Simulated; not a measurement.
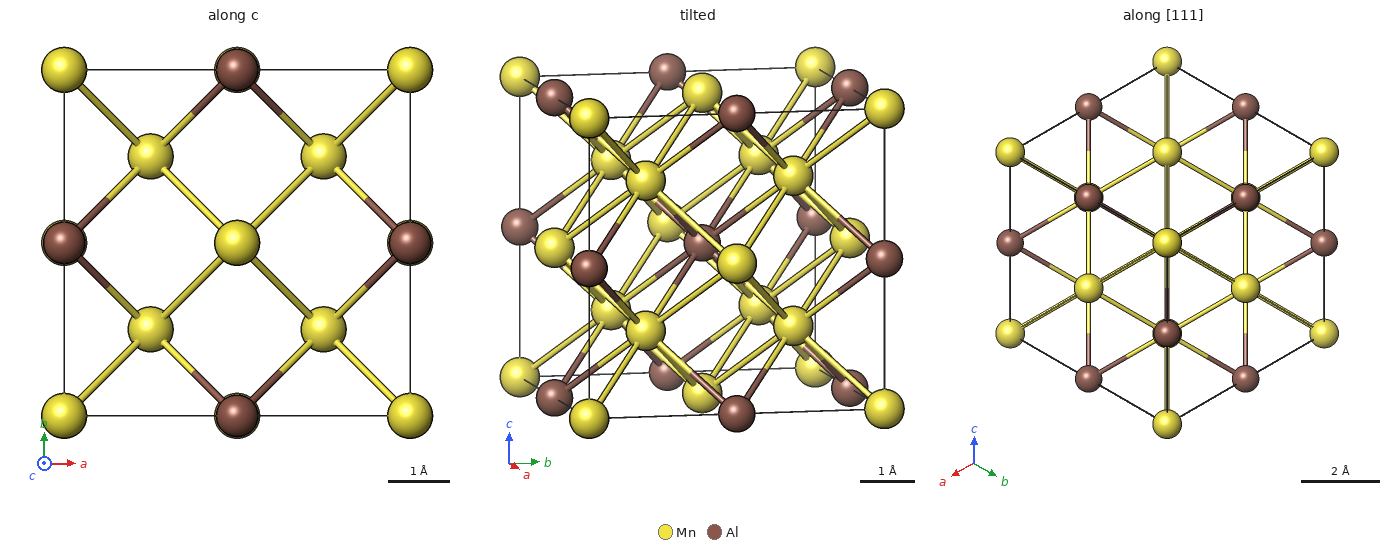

Crystal structure, ball-and-stick style, seen along the c axis, slightly off an axis and along [111]. The lines enclose the conventional unit cell; boundary atoms appear with their images.

**What composition does the cell have?**

Mn3Al. The cell holds 12 Mn, 4 Al, counting shared atoms by their share.

**What is the name of this structure type?**

D0₃ (BiF₃ or Fe₃Al type).

**Describe the bonded network.**

The bonds build a three-dimensional framework.

The starting point was a structure listed in the Materials Project. Earlier steps of the study may have refined or changed the cell and positions. An electronic-structure calculation with the program was run on it.

Run time: the PBE phonon run behind this needed 12 min on one thread of Arm Neoverse V2, with a peak memory of 1.6 GiB. The host was shared, and the program was a development build.
